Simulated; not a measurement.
Geometry relaxation of PbI2 (part 1 of 2)

System: PbI2 (P-3m1, 3 atoms in the cell).
Method: DFT, PBE, dispersion d3bjatm, plane waves, PAW, no spin polarisation.

The structure derives from a Materials Project entry. Figures and captions count atoms from 1; the log counts them from 0 in places.

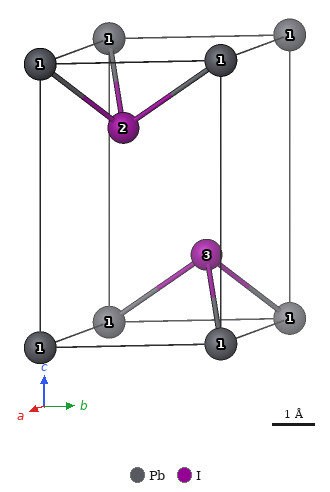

*The structure as given in the input (ball-and-stick view of the cell of the calculation, seen slightly off an axis; atoms are numbered from 1 in the order of the input).*

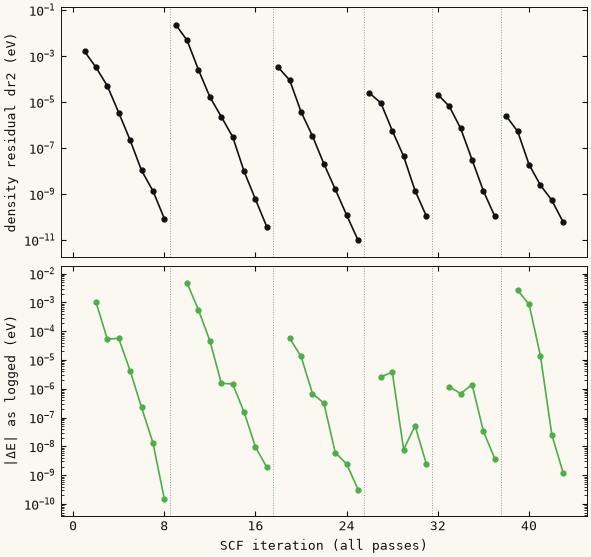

*Convergence of the self-consistent field: density residual dr2 and size of the energy change against the SCF iteration. The dotted lines part the SCF passes of the relaxation: geometry steps, rejected trials and re-solves on a re-selected basis.*

The 6 passes take 6 to 9 iterations each, 43 in all.

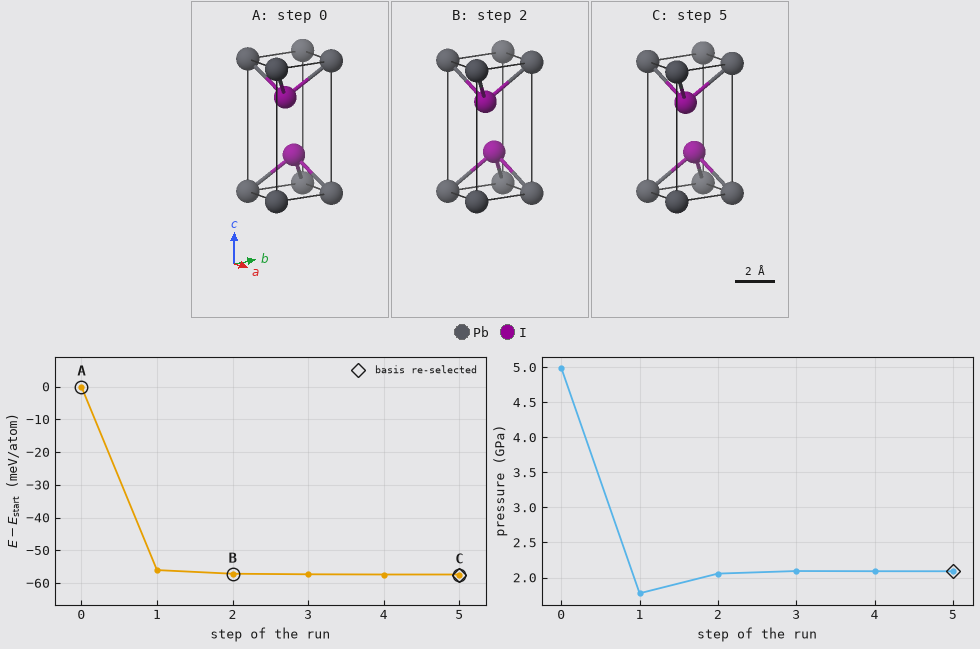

*Frames of the relaxation (ball-and-stick view of the cell of the calculation, seen slightly off an axis) above the curves, on which the letters mark them (the first geometry is step 0 here and step 1 in the log).*

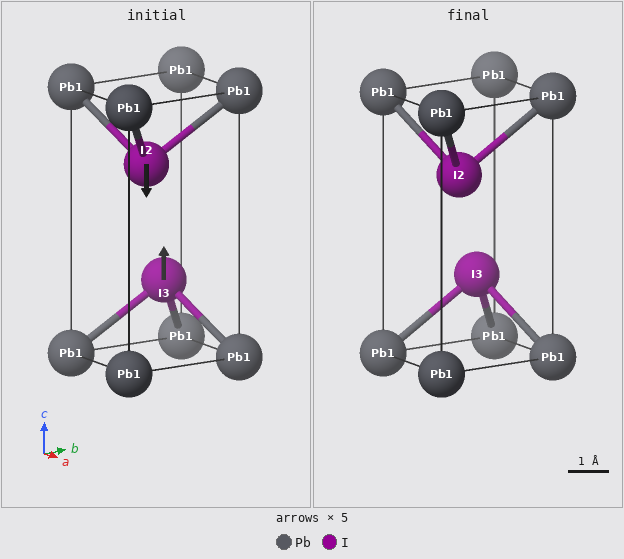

*Before (left) and after (right) the relaxation, at one scale (ball-and-stick view of the cell of the calculation, seen slightly off an axis). The black arrows give the displacements (without the part carried along by the change of the cell), magnified 5 times.*

The largest moves relative to the cell, 0.18 Å, are those of I2 and I3. Pb stays in place. The drawn cell changes at constant volume: a = b 4.369 → 4.413 Å (+1.0 %), c 6.874 → 6.740 Å (−1.9 %). Distances before and after: Pb1–I2 3.088 → 3.191 Å. Among the angles that change: I2–Pb1–I3 89.9° → 92.5°, Pb1–I3–Pb1 90.1° → 87.5°, I2–Pb1–I2 90.1° → 87.5°. The space group stays P-3m1 (No. 164). After 4 geometry steps the energy has fallen by 57.4 meV per atom. The largest force component goes from 0.97 to 0.0034 eV/Å. The pressure goes from 4.99 to 2.09 GPa. A last SCF at the same geometry on a re-selected plane-wave basis shifts the energy by next to nothing (0.0 meV per atom). (Atoms are counted from 1 in the order of the input.)

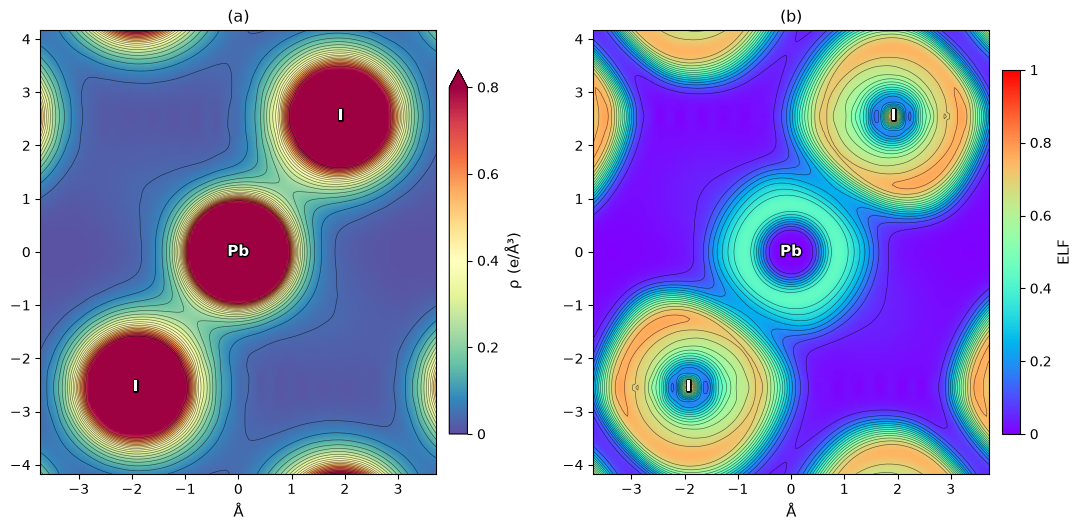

*(a) valence pseudo-density; (b) ELF on the (110) plane of the conventional cell.*

Atoms in the plane: Pb and I. Pb–I (3.19 Å): ρ at the midpoint is about 0.21 e/Å³; the ELF peaks at about 0.70 in the valence shell of I, 1.2 Å from its nucleus, and drops to about 0.25 between the two atoms. Away from the nuclei the density in this plane falls to 0.006 e/Å³ at its lowest. Core electrons are frozen (PAW), so the fields are smoothed inside the atomic spheres.

The input and output of the run follow.

**Input file**
```yaml
crystal:
  lattice:
    - [4.3694548388, 0.0, 0.0]
    - [-2.1847274194, 3.7840588911, 0.0]
    - [0.0, 0.0, 6.874353325]
  atoms:
    - { symbol: Pb, position: [0.0, 0.0, 0.0] }
    - { symbol: I, position: [0.6666666667, 0.3333333333, 0.74094648] }
    - { symbol: I, position: [0.3333333333, 0.6666666667, 0.25905352] }
kpoints:
  mp_grid: { grid: [7, 7, 4] }
scf:
  occupations: { method: tetrahedron }
hamiltonian:
  xc: pbe
  pseudopotentials: { kind: paw }
  dispersion: d3bjatm
output:
  forces: true
  stress: true
  write_density: true
  write_potential: true
  elf: true
  volumetric_format: npy
relax:
  f_tol: 0.01
  max_steps: 30
  cell: { stress_tol: 0.1, fix: [volume] }
```

Command:
```bash
dft run input.yaml --threads 1 --pin off --max-ram 3072MiB --backend cpu --events-out ev --progress --plain --runs-dir out
```

**Output**
```
Warning: relax: with tetrahedron occupations the Hellmann–Feynman forces and the energy need not agree along the walk (scf.occupations.method in the input reference, under Limitations); prefer a smearing scheme for the relaxation and re-run the relaxed geometry with tetrahedron occupations for the final energies/DOS
Warning: output.forces, output.stress, relax.cell or npt_langevin: where a Kohn–Sham band that disperses or a degenerate level is filled in part under the method tetrahedron, the forces or the stress that this run publishes need not agree with its energy (scf.occupations.method in the input reference, under Limitations); prefer a smearing scheme for the forces or the stress
Engine: dft, aarch64-unknown-linux-gnu
Pseudopotentials: kind: paw
Pseudopotential: Pb, paw, valence charge 14, recommended cutoff 420 eV (normal), Pb.paw
Pseudopotential: I, paw, valence charge 17, recommended cutoff 420 eV (normal), I.paw
Functional definition: PBE
  parameter kappa = 0.804
  parameter beta = 0.06672455060314922
  exchange = pbe_x(kappa = kappa, mu = beta*pi^2/3)
  correlation = pbe_c(beta = beta)
Crystal: 3 atoms, lattice volume = 113.662 Å³
Basis set: ecut = 420 eV, 2249 PW (Γ), exchange–correlation on 60×60×96 points (8 copies of the dense FFT grid, shifted against one another)
Bands: 29, of which v1, the nominal top of the filled ones, is band 24 counted from 1 (23 counted from 0)
Symmetry: 12 space group operations
Space group: P-3m1 (ITA 164), of the structure as read, at distance tolerance 4.8e-5 Å
k-points: 28 of 196
Non-local potential: Pb, projectors of the file, l = 0: 2, l = 1: 2, l = 2: 2, l = 3: 2
Non-local potential: I, projectors of the file, l = 0: 2, l = 1: 2, l = 2: 2, l = 3: 2
PAW form: soft (Blöchl's): semilocal exchange-correlation on the pseudo side does not see the compensation charge
PAW one-centre angular grid: Pb, 590 points (default); XC on 64 Gauss nodes
PAW one-centre angular grid: I, 590 points (default); XC on 64 Gauss nodes
Initial density: superposition of atomic densities (neutral atoms: chi_scale 0, normalization atom), corrected by the library's trained network
Initial wavefunctions: pseudopotential atomic-orbital guess
Functional: x = pbe(κ = 0.804, μ = 0.2195149727645171), c = pbe(β = 0.06672455060314922)
SCF iter   1: F=—  HF=-26934.820590 eV  |F-HF|=—  |Δ(HF+E_count)|=         —  Δρ=8.65e-4  dr2=1.61e-3  ethr=1.77e-3  ⟨swp⟩=8.8  Hψ=4252  notcnv=0
preconditioner: auto → Resta (q_TF=auto, 2.363 Å⁻¹)  ε∞=2.8  [insulator: Δε(μ)=2.152 eV  Ē_g=13.705 eV  n_scr=22 (ndim 8)  ℏωp=18.4 eV  f_vac=0.099  ε∞_Penn≈2.8]
SCF iter   2: F=—  HF=-26934.819530 eV  |F-HF|=—  |Δ(HF+E_count)|=   1.06e-3  Δρ=4.84e-4  dr2=3.28e-4  ethr=3.34e-6  ⟨swp⟩=3.4  Hψ=1944  notcnv=0  defer=28
SCF iter   3: F=—  HF=-26934.819583 eV  |F-HF|=—  |Δ(HF+E_count)|=   5.29e-5  Δρ=2.12e-4  dr2=5.09e-5  ethr=6.83e-7  ⟨swp⟩=3.1  Hψ=1248  notcnv=0  defer=28
SCF iter   4: F=—  HF=-26934.819640 eV  |F-HF|=—  |Δ(HF+E_count)|=   5.66e-5  Δρ=5.30e-5  dr2=3.51e-6  ethr=1.06e-7  ⟨swp⟩=3.1  Hψ=1262  notcnv=0  defer=28
SCF iter   5: F=—  HF=-26934.819644 eV  |F-HF|=—  |Δ(HF+E_count)|=   4.24e-6  Δρ=1.17e-5  dr2=2.23e-7  ethr=7.31e-9  ⟨swp⟩=4.2  Hψ=1690  notcnv=0  defer=28
SCF iter   6: F=—  HF=-26934.819644 eV  |F-HF|=—  |Δ(HF+E_count)|=   2.28e-7  Δρ=2.51e-6  dr2=1.08e-8  ethr=4.65e-10  ⟨swp⟩=4.5  Hψ=1805  notcnv=0  defer=28
SCF iter   7: F=—  HF=-26934.819644 eV  |F-HF|=—  |Δ(HF+E_count)|=   1.35e-8  Δρ=1.15e-6  dr2=1.39e-9  ethr=2.26e-11  ⟨swp⟩=4.7  Hψ=1807  notcnv=0  defer=28
SCF iter   8: F=-26934.819644 eV  HF=-26934.819644 eV  |F-HF|=2.18e-11  |Δ(HF+E_count)|=  1.53e-10  Δρ=2.81e-7  dr2=8.73e-11  ethr=1.00e-12  ⟨swp⟩=5.8  Hψ=4633  notcnv=0
SCF 1 converged in 8 iterations: F = -26934.819644 eV  dr2 = 8.73e-11
  greatest PAW one-centre occupation: 0.999 electrons in one spin orbital (limit 2), on the I atom at site 2 (counted from 0), in its partial waves of l = 2
relax step   1: F+E_penalty+E_count = -26934.81964426 eV  Δ(F+E_penalty+E_count) = +0.000e0 eV  max|allowed force component| = 9.737e-1 eV/Å  Δτ_max = 0.0000 Å  P = +4.993 GPa  Ω = 113.662 Å³  fix = [volume]  reactions: volume +4.993 GPa  (8 SCF iters, accepted)
Basis set: ecut = 420 eV, 2237 PW (Γ), exchange–correlation on 60×60×96 points (8 copies of the dense FFT grid, shifted against one another)
Initial density: handed on by an earlier stage of this run
Initial wavefunctions: those handed on with the density
iter 1 solved again at ethr=7.49e-5 eV; its pass at ethr=3.10e-3 eV (dr2=3.60e-2 eV) is discarded
SCF iter   1: F=—  HF=-26934.993021 eV  |F-HF|=—  |Δ(HF+E_count)|=         —  Δρ=5.37e-3  dr2=2.35e-2  ethr=7.49e-5  ⟨swp⟩=2.0  Hψ=4956  notcnv=0
preconditioner: auto → Resta (q_TF=auto, 2.363 Å⁻¹)  ε∞=2.9  [insulator: Δε(μ)=2.010 eV  Ē_g=13.460 eV  n_scr=22 (ndim 8)  ℏωp=18.4 eV  f_vac=0.058  ε∞_Penn≈2.9]
SCF iter   2: F=—  HF=-26934.988298 eV  |F-HF|=—  |Δ(HF+E_count)|=   4.72e-3  Δρ=2.61e-3  dr2=4.84e-3  ethr=4.90e-5  ⟨swp⟩=3.9  Hψ=1680  notcnv=0
SCF iter   3: F=—  HF=-26934.987751 eV  |F-HF|=—  |Δ(HF+E_count)|=   5.46e-4  Δρ=4.83e-4  dr2=2.52e-4  ethr=1.01e-5  ⟨swp⟩=4.0  Hψ=1738  notcnv=0
SCF iter   4: F=—  HF=-26934.987798 eV  |F-HF|=—  |Δ(HF+E_count)|=   4.65e-5  Δρ=9.44e-5  dr2=1.68e-5  ethr=5.26e-7  ⟨swp⟩=3.0  Hψ=1280  notcnv=0
SCF iter   5: F=—  HF=-26934.987796 eV  |F-HF|=—  |Δ(HF+E_count)|=   1.57e-6  Δρ=3.44e-5  dr2=2.32e-6  ethr=3.50e-8  ⟨swp⟩=4.0  Hψ=1714  notcnv=0
SCF iter   6: F=—  HF=-26934.987798 eV  |F-HF|=—  |Δ(HF+E_count)|=   1.46e-6  Δρ=1.66e-5  dr2=3.10e-7  ethr=4.84e-9  ⟨swp⟩=3.7  Hψ=1777  notcnv=0
SCF iter   7: F=—  HF=-26934.987798 eV  |F-HF|=—  |Δ(HF+E_count)|=   1.55e-7  Δρ=2.86e-6  dr2=9.77e-9  ethr=6.46e-10  ⟨swp⟩=3.4  Hψ=1776  notcnv=0
SCF iter   8: F=—  HF=-26934.987798 eV  |F-HF|=—  |Δ(HF+E_count)|=   9.48e-9  Δρ=8.43e-7  dr2=5.92e-10  ethr=2.04e-11  ⟨swp⟩=3.9  Hψ=1797  notcnv=0
SCF iter   9: F=-26934.987798 eV  HF=-26934.987798 eV  |F-HF|=7.28e-11  |Δ(HF+E_count)|=   1.86e-9  Δρ=1.63e-7  dr2=3.72e-11  ethr=1.00e-12  ⟨swp⟩=7.4  Hψ=3807  notcnv=0
SCF 2 converged in 9 iterations: F = -26934.987798 eV  dr2 = 3.72e-11
relax step   2: F+E_penalty+E_count = -26934.98779772 eV  Δ(F+E_penalty+E_count) = -1.682e-1 eV  max|allowed force component| = 1.129e-1 eV/Å  Δτ_max = 0.1968 Å  P = +1.775 GPa  Ω = 113.662 Å³  energy of the carried Pulay correction = +4.358e-18 eV  fix = [volume]  reactions: volume +1.775 GPa  (9 SCF iters, accepted)
Basis set: ecut = 420 eV, 2261 PW (Γ), exchange–correlation on 60×60×96 points (8 copies of the dense FFT grid, shifted against one another)
iter 1 solved again at ethr=7.62e-7 eV; its pass at ethr=3.10e-3 eV (dr2=3.66e-4 eV) is discarded
SCF iter   1: F=—  HF=-26934.991234 eV  |F-HF|=—  |Δ(HF+E_count)|=         —  Δρ=5.73e-4  dr2=3.25e-4  ethr=7.62e-7  ⟨swp⟩=4.0  Hψ=5273  notcnv=0
preconditioner: auto → Resta (q_TF=auto, 2.363 Å⁻¹)  ε∞=2.9  [insulator: Δε(μ)=2.018 eV  Ē_g=13.512 eV  n_scr=22 (ndim 8)  ℏωp=18.4 eV  f_vac=0.059  ε∞_Penn≈2.9]
SCF iter   2: F=—  HF=-26934.991177 eV  |F-HF|=—  |Δ(HF+E_count)|=   5.70e-5  Δρ=3.09e-4  dr2=9.03e-5  ethr=6.77e-7  ⟨swp⟩=2.8  Hψ=993  notcnv=0
SCF iter   3: F=—  HF=-26934.991164 eV  |F-HF|=—  |Δ(HF+E_count)|=   1.33e-5  Δρ=4.44e-5  dr2=3.78e-6  ethr=1.88e-7  ⟨swp⟩=3.0  Hψ=1311  notcnv=0
SCF iter   4: F=—  HF=-26934.991164 eV  |F-HF|=—  |Δ(HF+E_count)|=   6.85e-7  Δρ=1.64e-5  dr2=3.36e-7  ethr=7.88e-9  ⟨swp⟩=3.9  Hψ=1700  notcnv=0
SCF iter   5: F=—  HF=-26934.991165 eV  |F-HF|=—  |Δ(HF+E_count)|=   3.17e-7  Δρ=3.72e-6  dr2=2.10e-8  ethr=7.01e-10  ⟨swp⟩=3.4  Hψ=1408  notcnv=0
SCF iter   6: F=—  HF=-26934.991165 eV  |F-HF|=—  |Δ(HF+E_count)|=   6.08e-9  Δρ=1.07e-6  dr2=1.62e-9  ethr=4.37e-11  ⟨swp⟩=3.4  Hψ=1769  notcnv=0
SCF iter   7: F=—  HF=-26934.991165 eV  |F-HF|=—  |Δ(HF+E_count)|=   2.45e-9  Δρ=3.14e-7  dr2=1.22e-10  ethr=3.38e-12  ⟨swp⟩=4.0  Hψ=1811  notcnv=0
SCF iter   8: F=-26934.991165 eV  HF=-26934.991165 eV  |F-HF|=2.91e-11  |Δ(HF+E_count)|=  3.17e-10  Δρ=7.92e-8  dr2=9.93e-12  ethr=1.00e-12  ⟨swp⟩=6.9  Hψ=3692  notcnv=0
SCF 3 converged in 8 iterations: F = -26934.991165 eV  dr2 = 9.93e-12
relax step   3: F+E_penalty+E_count = -26934.99116468 eV  Δ(F+E_penalty+E_count) = -3.367e-3 eV  max|allowed force component| = 1.608e-3 eV/Å  Δτ_max = 0.0191 Å  P = +2.056 GPa  Ω = 113.662 Å³  fix = [volume]  reactions: volume +2.056 GPa  (8 SCF iters, accepted)
iter 1 solved again at ethr=1.33e-7 eV; its pass at ethr=3.10e-3 eV (dr2=6.38e-5 eV) is discarded
SCF iter   1: F=—  HF=-26934.991651 eV  |F-HF|=—  |Δ(HF+E_count)|=         —  Δρ=1.28e-4  dr2=2.48e-5  ethr=1.33e-7  ⟨swp⟩=4.0  Hψ=5198  notcnv=0
preconditioner: auto → Resta (q_TF=auto, 2.363 Å⁻¹)  ε∞=2.9  [insulator: Δε(μ)=2.006 eV  Ē_g=13.511 eV  n_scr=22 (ndim 8)  ℏωp=18.4 eV  f_vac=0.060  ε∞_Penn≈2.9]
SCF iter   2: F=—  HF=-26934.991649 eV  |F-HF|=—  |Δ(HF+E_count)|=   2.57e-6  Δρ=7.59e-5  dr2=9.21e-6  ethr=5.17e-8  ⟨swp⟩=2.1  Hψ=957  notcnv=0
SCF iter   3: F=—  HF=-26934.991653 eV  |F-HF|=—  |Δ(HF+E_count)|=   3.83e-6  Δρ=1.88e-5  dr2=5.78e-7  ethr=1.92e-8  ⟨swp⟩=3.0  Hψ=1294  notcnv=0
SCF iter   4: F=—  HF=-26934.991653 eV  |F-HF|=—  |Δ(HF+E_count)|=   7.76e-9  Δρ=6.18e-6  dr2=4.37e-8  ethr=1.20e-9  ⟨swp⟩=3.1  Hψ=1768  notcnv=0
SCF iter   5: F=—  HF=-26934.991653 eV  |F-HF|=—  |Δ(HF+E_count)|=   5.24e-8  Δρ=1.06e-6  dr2=1.42e-9  ethr=9.11e-11  ⟨swp⟩=3.8  Hψ=1353  notcnv=0
SCF iter   6: F=-26934.991653 eV  HF=-26934.991653 eV  |F-HF|=3.86e-10  |Δ(HF+E_count)|=   2.38e-9  Δρ=2.87e-7  dr2=1.09e-10  ethr=1.00e-12  ⟨swp⟩=5.9  Hψ=4820  notcnv=0
SCF 4 converged in 6 iterations: F = -26934.991653 eV  dr2 = 1.09e-10
```

Time and hardware: the run behind this (3 atoms in its input) took 35 s (wall time) on one thread of Arm Neoverse V1, with a peak memory of 0.41 GiB. The host was shared, so the time is rough. The program was a development build.
